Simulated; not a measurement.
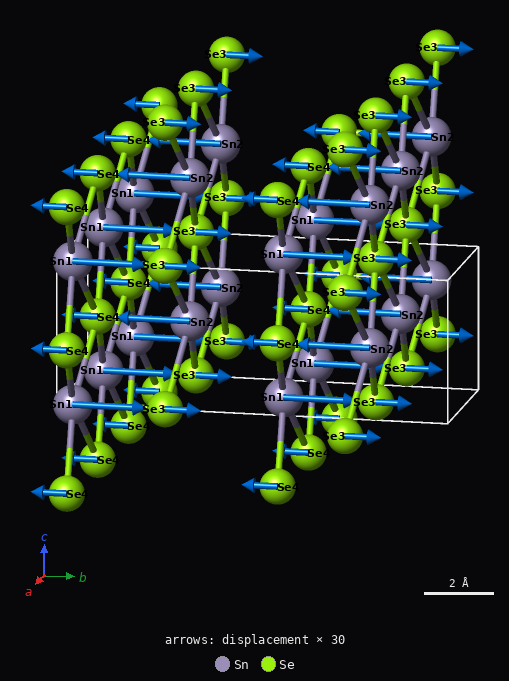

A relaxation of a crystal of SnSe (set up in Cmcm). The starting structure is drawn; blue arrows show the displacements, 30 times their true length.

A ball-and-stick model of the conventional cell (2 times the calculation's cell), repeated 2 × 1 × 2 with one cell outlined, seen slightly off an axis. Lengths and directions refer to the drawn axes.

Case: the database's cell, atoms relaxed.

All numbers below come from an electronic-structure code, DFT PBE+D3(BJ), scalar-relativistic, plane waves, PAW. Settings: plane-wave cutoff 420 eV; k-point mesh 10 × 10 × 8; occupations gaussian; smearing width 0.01 eV; no spin polarisation; atoms relaxed in a fixed cell; force threshold 0.01 eV/Å; at most 40 steps.

Which element moves most?

Answer. Tin: up to 0.074 Å, against 0.036 Å for selenium.

What happened in the run?

Answer. The largest moves, 0.074 Å, are those of Sn1 and Sn2. Sn2 goes along −b. Largest moves by element: Sn 0.074 Å, Se 0.036 Å. The cell stays as it was. Some distances before and after: Sn1–Se3 2.762 → 2.725 Å, Sn1–Se4 3.063 → 3.055 Å. Bond angles that change, for instance: Se4–Sn1–Se4 169.5° → 173.6°, Sn1–Se4–Sn1 169.5° → 173.6°, Se3–Sn1–Se4 84.7° → 86.8°. The space group stays Cmcm (No. 63). The energy falls by 17.5 meV per cell of the calculation in 2 accepted moves (3 points after the start). The largest force component goes from 0.27 to 0.0034 eV/Å. 1 step only repeated the SCF at the same geometry. The run took about 90 core-seconds on a shared host.
